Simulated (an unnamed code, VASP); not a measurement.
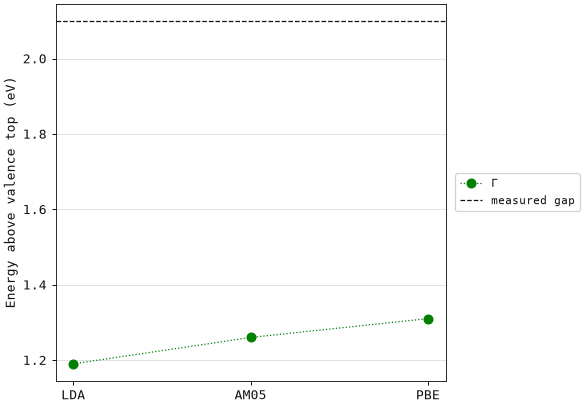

Lowest conduction level at Γ, counted from the valence-band top at Γ, by several methods on one cell of chalcopyrite-type ZnSiP2, space group I-42d, 8 atoms in the primitive cell; a = 5.373 Å, c = 10.460 Å (tetragonal axes). All runs are without spin-orbit coupling and carry no moments. The dashed line is the measured gap, 2.10 eV (arXiv:1506.05371).

| method | program | Γ (eV) |
| --- | --- | --- |
| LDA | unnamed code | 1.19 |
| AM05 | VASP | 1.26 |
| PBE | unnamed code | 1.31 |

Q: One method is left out: r2SCAN. Predict its row. It was run as: r2SCAN, VASP PAW PBE potentials, release 64 (Zn, P, Si), 7×7×7 k mesh, 600 eV cutoff, Gaussian smearing of 0.05 eV (VASP 6.6.1).

A: A meta-GGA of this kind opens the gap over the LDA and GGA values shown, the highest of which is 1.31 eV (PBE) at Γ. r2SCAN gives 1.57 eV at Γ, which is +0.26 eV from PBE at Γ.

Q: How far does each method lie from the measured gap?

A: The misses are −0.91 eV for LDA, −0.84 eV for AM05, −0.79 eV for PBE and −0.53 eV for r2SCAN. r2SCAN is closest on these settings. The measured value also holds zero-point and thermal shifts, which these runs lack.

Q: How do the methods rank at Γ?

A: From low to high: LDA 1.19, AM05 1.26, PBE 1.31, r2SCAN 1.57 eV. Too close to rank are LDA against AM05 (different programs, potentials and cutoffs) and AM05 against PBE (different programs, potentials and cutoffs).

Settings. LDA: unnamed-code PAW, 5×5×5 k mesh, 420 eV cutoff, Fermi-Dirac smearing of 0.05 eV (unnamed code). AM05: VASP PAW PBE potentials, release 64 (Zn, P, Si), 5×5×5 k mesh, 520 eV cutoff, Fermi-Dirac smearing of 0.05 eV (VASP). PBE: unnamed-code PAW, 5×5×5 k mesh, 420 eV cutoff, Fermi-Dirac smearing of 0.05 eV (unnamed code).

These are four of the 9 methods that were run on this cell. The runs come from different programs and meshes, which adds differences of its own. LDA, GGA and most meta-GGA functionals understate gaps. The cell is a database's computed one. LDA, AM05 and r2SCAN: the PAW data sets were made with another functional.

Wall times: LDA band structure in the unnamed code, 16 s on 4 threads; PBE band structure in the unnamed code, 16 s on 4 threads. They ran on various Arm Neoverse and Intel Xeon processors. Each time covers all that its run computed. The hosts were shared with other jobs. The unnamed code was a development build.
